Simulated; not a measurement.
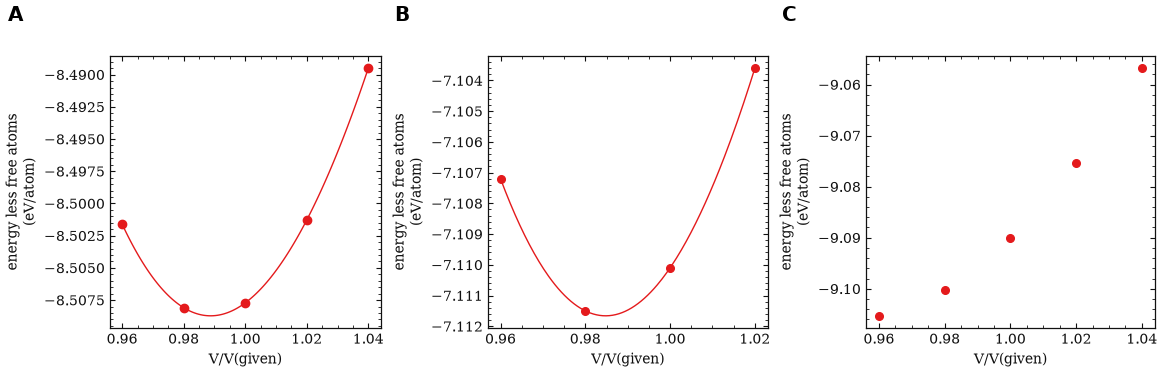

Each panel shows the energy less free atoms against V/V(given) for one of these solids: Fe, Im-3m (No. 229), 11.9 Å³/atom; MnRh, Pm-3m (No. 221), 14.1 Å³/atom; Ni, Fm-3m (No. 225), 11.1 Å³/atom.

Calculation: periodic Kohn-Sham DFT of a crystal at fixed atoms, scaled to the stated factor times the given cell; pressure positive in compression, energy less spherical unpolarised free atoms. Level: PBE, collinear spin. The state reached is ferromagnetic.

Q: Match the panels to the solids.

A: A is MnRh (energy less free atoms from −8.5081 eV/atom to −8.4895 eV/atom, V0 13.94 Å³/atom, B0 182 GPa); B is Ni (energy less free atoms from −7.1115 eV/atom to −7.1036 eV/atom); C is Fe (energy less free atoms from −9.1053 eV/atom to −9.0568 eV/atom).

For Fe, limits of the calculation: the volumes run don't bracket the minimum of the energy, so any equilibrium value is extrapolated; the moment on Fe can depend on the start.

For MnRh, limits of the calculation: the moment on Mn can depend on the start.

For Ni, limits of the calculation: the moment on Ni can depend on the start.

Run times: 14 timed runs behind this took 25 to 80 s of wall time each (median 58 s), on one thread (processor not recorded). The program was a development build.
